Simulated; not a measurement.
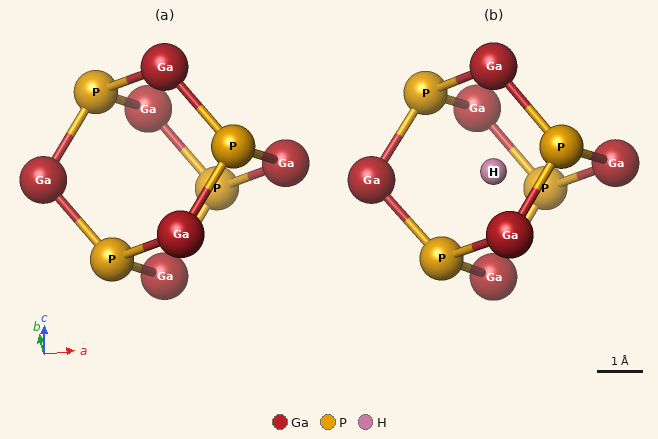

Left: perfect GaP. Right: the same region with one point defect, after relaxing the atoms in a supercell of 32 sites. A ball-and-stick model of the atoms within 3.3 Å of one point, seen from a free direction.

These are results of DFT PBE, scalar-relativistic, plane waves, PAW, not measurements. (plane-wave cutoff 420 eV; k-point mesh 1 × 1 × 1; occupations gaussian; smearing width 0.01 eV; collinear spin) The cell is small and the k-mesh coarse, so the numbers are rough. The axes drawn are those of the host's conventional cell.

Q: Which defect is it?

A: An extra hydrogen atom is put between the host's atoms (an interstitial).

The charge state of the cell is 0.

Q: What does the relaxation do around it?

A: The H atom starts with 4 P at 2.38 Å, 6 Ga at 2.75 Å around its place and ends with 4 P at 2.36 Å, 6 Ga at 2.77 Å. Of the host's atoms, a phosphorus atom moves furthest from its site, by 0.03 Å. The cell's net moment is 1.00 μB. Relaxing the atoms from the host's sites lowers the energy by 0.02 eV. At a tolerance of 0.02 Å the relaxed supercell has space group I-43m.

Wall-clock times, where recorded: PBE single point (32 atoms), 2.3 s; PBE relaxation (33 atoms), 17 s. They ran on 4 threads of Arm Neoverse V2. Each time covers all that its run computed. The machines were shared, and the program was a development build.
